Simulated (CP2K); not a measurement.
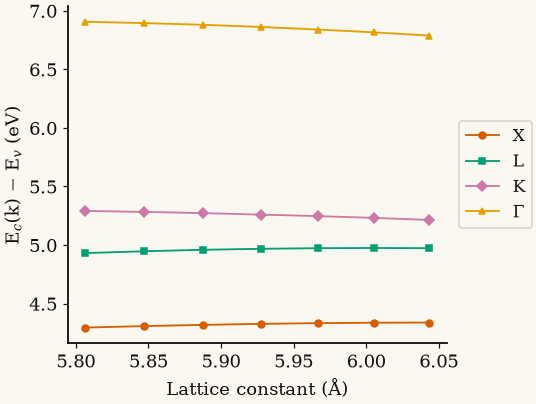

Lowest conduction level at each named k point, counted from the valence-band top at W.

System: fluorite-type PbF₂, space group Fm-3m (No. 225), 3 atoms in the primitive cell. The cell is scaled uniformly. Computed with CP2K 2026.2: PBE, POTENTIAL_UZH Pb GTH-PBE-q4, F GTH-PBE-q7; TZVP-MOLOPT-PBE-GTH basis, no spin polarisation, no spin-orbit coupling, 8×8×8 k mesh, Fermi-Dirac smearing of 0.05 eV.

**How does each level move from a = 5.806 Å to a = 6.044 Å?**

X rises by 0.04 eV, L rises by 0.04 eV, K falls by 0.08 eV and Γ falls by 0.12 eV.

**Which of these conduction levels is lowest, and does that change?**

The lowest is the one at X, over the whole range, so among these points the gap stays indirect.

**What are the deformation potentials dE/d ln V?**

Straight lines against ln V have slopes of +0.4 eV at X, +0.4 eV at L, −0.6 eV at K and −1.0 eV at Γ.

The values:
```csv
cell,X (eV),L (eV),K (eV),Γ (eV)
a = 5.806 Å,4.30,4.93,5.29,6.91
a = 5.847 Å,4.31,4.95,5.28,6.89
a = 5.888 Å,4.32,4.96,5.27,6.88
a = 5.927 Å,4.33,4.97,5.26,6.86
a = 5.967 Å,4.33,4.97,5.25,6.84
a = 6.005 Å,4.34,4.97,5.23,6.82
a = 6.044 Å,4.34,4.97,5.21,6.79
```

The basis of atomic orbitals isn't converged, which shifts gaps and empty levels. Spin-orbit coupling is left out, which matters for Pb.

Timing: 7 timed runs behind this (PBE single point; inputs of 3 atoms) needed 16 to 23 s of wall time each (median 17 s), on one thread of Arm Neoverse V2. Launch command of the longest: `OMP_NUM_THREADS=1 cp2k.psmp -i pbf2_scf.inp -o pbf2_scf.out`. The hosts were shared with other jobs.
